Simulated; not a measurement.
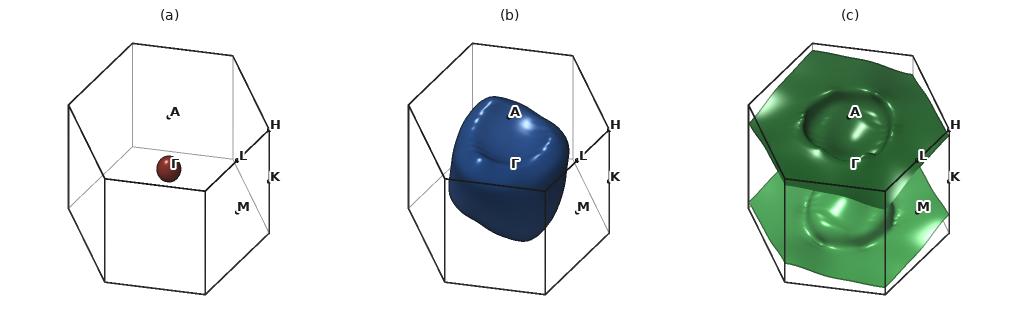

A computed Fermi surface in the first Brillouin zone. Each panel holds one band. The brighter face of a sheet looks towards empty states.

> Which Bravais lattice has this zone?

Hexagonal.

> What do the sheets look like?

Panel (a): one hole pocket centred at Γ (0.24 % of the zone), only 50 meV deep.
Panel (b): one hole pocket centred at Γ (22 % of the zone).
Panel (c): open, warped sheets that part slabs of filled states from slabs of empty ones.
The shape of the surface of panel (a) and panel (c) changes its kind within 0.04 eV of this level, so small parts may appear, vanish, join or separate.

The surface was computed for Ti6O in space group P-31m; other compounds with the same structure and electron count can look alike.

The calculation used DFT PBE, scalar-relativistic, plane waves, PAW; levels and slopes on a dense k mesh at the converged density. No spin polarisation. Mesh 24×24×18, interpolated with the band slopes. The geometry was not relaxed (largest force 0.5 eV/Å).

No Hubbard term was used and no spin, so a compound that is really a magnetic or Mott insulator can come out metallic. A magnetic state wasn't tried and may lie lower. A band edge lies within 0.03 eV of the Fermi level, so pockets and density of states there aren't settled. Necks and pockets thinner than about two mesh steps aren't resolved, so separate pockets may in truth be joined.

Cost: the run behind this (7 atoms in its input) took 87 s of wall time on 2 threads of Intel Xeon Platinum 8488C (Sapphire Rapids), with a peak memory of 2.1 GiB. Launch command: `dft run input.yaml --threads 2 --pin off --max-ram 5120MiB --backend cpu --events-out ev --progress --plain --runs-dir out`. The host was shared, and the program was a development build.
